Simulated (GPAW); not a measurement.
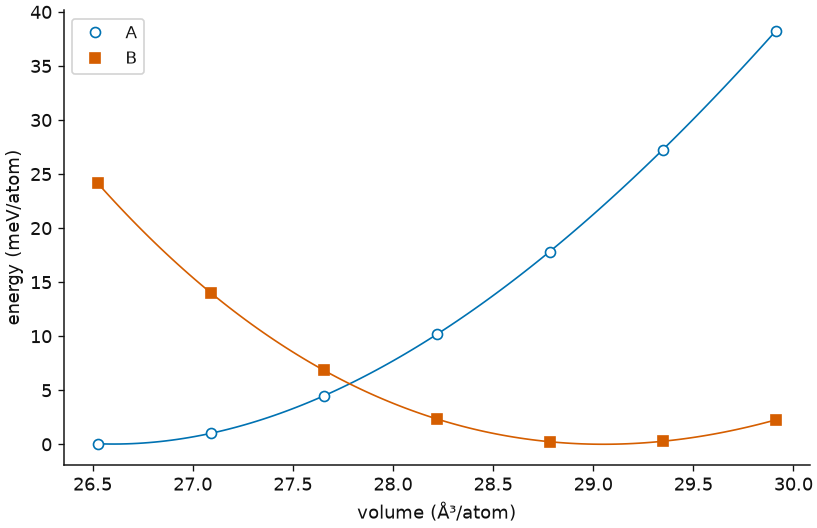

The figure compares two calculations of the energy against volume, each curve from its own zero. The first is for NaBi, space group P4/mmm (No. 123).

The cell holds 2 atoms.

Calculation (GPAW 26.7.0): PAW DFT in plane waves, on a grid or in atomic orbitals, no spin polarisation; energies at scaled volumes of the given cell, shape and fractions fixed, counted from the fit's minimum, third-order Birch-Murnaghan fit. Level: LDA.

```
         setting                                                value
          k mesh                                                6×6×4
     occupations                                          Fermi–Dirac
  smearing width                                              0.05 eV
      potentials  PAW data sets made by gpaw setup for the functional
     wave cutoff                                               800 eV
program settings                                             basis pw
```

In the second, the level changes from LDA to PBE.

> Which of A and B is the second calculation, and what did the change do?

B. The equilibrium volume rises from 26.60 to 29.05 Å³/atom (+9.2 %) and the bulk modulus falls from 37.0 to 29.9 GPa (−19 %). As usual, the local density approximation binds more tightly than this gradient-corrected functional.

For LDA, limits of the calculation: the fit and the printed pressures may not fully agree, or the minimum may lie near the end of the range; spin-orbit coupling left out, heavy elements; the atomic fractions, and in a volume scan the shape, are frozen while scaling, which makes layered, chain and framework solids too stiff.

For PBE, limits of the calculation: spin-orbit coupling left out, heavy elements; the atomic fractions, and in a volume scan the shape, are frozen while scaling, which makes layered, chain and framework solids too stiff.

V0 and the bulk modulus come from third-order Birch–Murnaghan fits.

Wall times with 2 atoms in the input: LDA equation of state, 3.1 min; PBE equation of state, 3.2 min. They ran on one thread of Arm Neoverse V1. The times give a sense of scale, and aren't a controlled comparison. The hosts were shared, so the times are rough.
